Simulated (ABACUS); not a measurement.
# PtTeSe: 7 runs along one coordinate

System: PtTeSe (3 atoms in the cell).
Method: Kohn-Sham DFT of a periodic cell, PBEsol, PseudoDojo NC SR 0.4.1 PBEsol standard, no spin polarisation (ABACUS 3.10.1).

The 7 runs differ only in the geometry, by an even scaling of the cell at fixed fractional positions. The structure derives from a Materials Project entry.

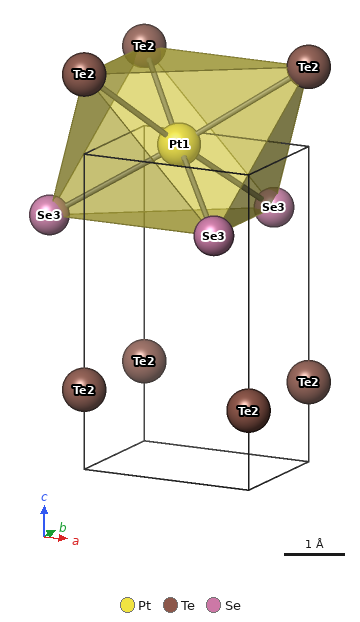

Figure 1. The structure of run 4 (polyhedral view of the cell of the calculation, seen slightly off an axis; polyhedra are completed across the faces of the cell; atoms are numbered from 1 in the order of the input). An atom can appear more than once, as a periodic image.

**Input file of run 4**
```
INPUT_PARAMETERS
suffix              TePtSe
calculation         scf
basis_type          pw
pseudo_dir          ./
symmetry            1
dft_functional      pbesol
ecutwfc             87
pseudo_rcut         7
nspin               1
nbands              30
ks_solver           dav
smearing_method     fd
smearing_sigma      0.00367493
scf_thr             1e-08
scf_nmax            100
mixing_type         broyden
mixing_beta         0.7
cal_force           1
cal_stress          1
kpar                4
```

**File STRU of run 4**
```
ATOMIC_SPECIES
Pt 195.0840 Pt.upf
Te 127.6000 Te.upf
Se 78.9710 Se.upf

LATTICE_CONSTANT
1.8897261246

LATTICE_VECTORS
3.9076674072 0.0000000000 0.0000000000
-1.9538337036 3.3841392442 0.0000000000
0.0000000000 0.0000000000 5.3424144800

ATOMIC_POSITIONS
Direct

Pt
0.0
1
0.3333333333 0.6666666667 0.9924856600 1 1 1

Te
0.0
1
0.0000000000 0.0000000000 0.2526146700 1 1 1

Se
0.0
1
0.6666666667 0.3333333333 0.7548986700 1 1 1
```

**File KPT of run 4**
```
K_POINTS
0
Gamma
8 8 5 0 0 0
```

Command:
```bash
OMP_NUM_THREADS=1 mpirun -np 4 abacus > log
```

Run 6 differs from it as follows:
```diff
-3.9076674072 0.0000000000 0.0000000000
--1.9538337036 3.3841392442 0.0000000000
-0.0000000000 0.0000000000 5.3424144800
+3.9590899806 0.0000000000 0.0000000000
+-1.9795449903 3.4286724991 0.0000000000
+0.0000000000 0.0000000000 5.4127174695
```

**Results, with one run withheld**

```csv
run,volume per atom (Å³),"free energy per atom, from the lowest run given (meV)",pressure (GPa)
1,22.137,14.83,5.25
2,22.608,3.54,2.45
3,23.079,0.00,−0.03
4,23.550,3.32,−2.22
5,24.021,12.72,−4.17
6,24.492,?,?
7,24.962,47.02,−7.40
```

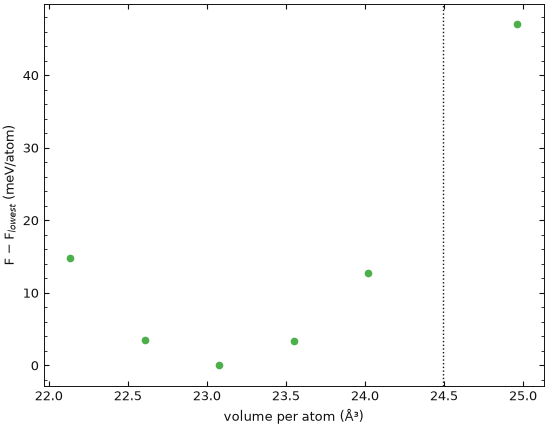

Figure 2. Free energy per atom of the runs given; the dotted line marks run 6.

What should run 6 give?

A cubic polynomial in V^(−2/3) (the Birch–Murnaghan form), fitted to the 6 runs given, misses them by under 0.01 meV per atom. With x = V^(−2/3) − 0.12236 Å⁻², it reads F = 1.2376 − 2445.9 x + 1.2029e+06 x² + 4.59e+06 x³ (meV per atom). At run 6 it gives 27.51 meV per atom, and the run itself gives 27.50. The slope of the fit gives a pressure −dF/dV of −5.87 GPa there, and the run prints −5.88 GPa. The fit has its minimum at 23.077 Å³ per atom, where V d²F/dV² gives 114 GPa. Cell shape and fractional positions are held, so this is the stiffness under even scaling; the relaxed bulk modulus wasn't computed and can be far lower in a crystal of layers, chains or molecules like this one.

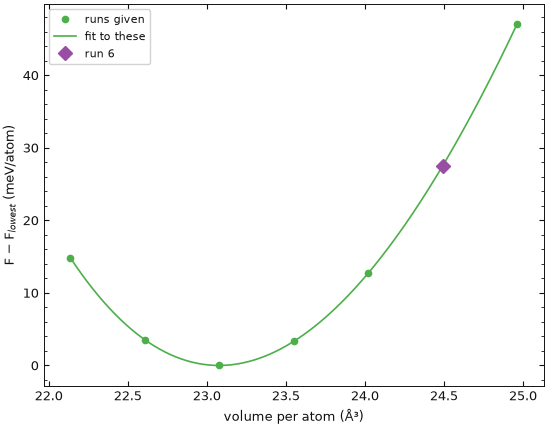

Figure 3. The fit and the withheld run.

**Some lines of the output (run 6)**
```
[...]
                             Volume (A^3) = 73.4744
 E_Fermi        0.9110428954         12.3953744995
 E_Fermi        0.8601106956         11.7024063712
 E_Fermi        0.8855027557         12.0478830723
 E_Fermi        0.8833125885         12.0180843191
 E_Fermi        0.8835265646         12.0209956132
 E_Fermi        0.8834197470         12.0195422847
 E_Fermi        0.8834991234         12.0206222563
 E_KS(sigma->0) -712.7669375253      -9697.6916963536
 E_Fermi        0.8835053917         12.0207075414
 final etot is -9697.6953328 eV
 EFERMI = 12.020707541 eV
 TOTAL-PRESSURE: -58.840874 KBAR
 !FINAL_ETOT_IS -9697.6953327974752028 eV
```

Notes: Spin–orbit coupling is left out, which matters for Pt.

Timing: 7 timed runs behind this (PBEsol equation of state; inputs of 3 atoms) needed 68 to 75 s of wall time each (median 70 s), on 4 MPI ranks of Intel Xeon Platinum 8259CL (Skylake/Cascade Lake). The hosts were shared, so the times are rough.
